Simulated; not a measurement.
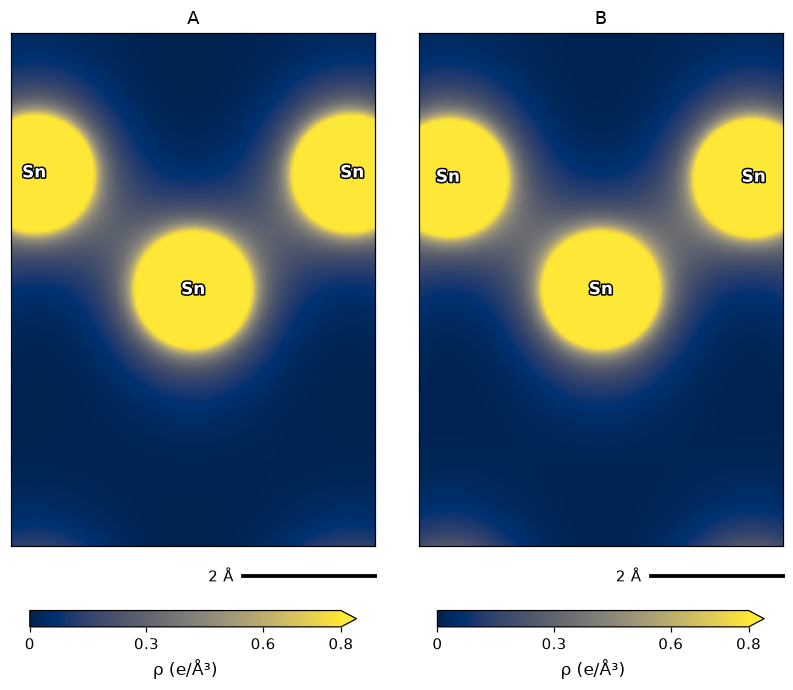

Sn. The valence pseudo-density of two cells that differ in size, on the (11̄0) plane of each (indices in the axes of the calculation cell), at one length scale and on one colour scale; one has 36.4 and the other 40.9 Å³ an atom.

Level of theory: DFT PBEsol, scalar-relativistic, plane waves, PAW.

### Which panel shows the smaller cell, and what does the compression change?

Panel B is the smaller cell, by 11 % in volume. From the larger cell to the smaller, the shortest Sn–Sn contact goes from 2.98 to 2.87 Å, and the density at its midpoint from 0.29 to 0.33 e/Å³; the pressure goes from −4.5 to −1.5 GPa.

Cost: of two timed runs behind this (PBEsol single point), the shorter needed 8 s of wall time and the longer 9 s, on 2 threads of Intel Xeon 6975P-C (Granite Rapids). Shared hosts; development build.
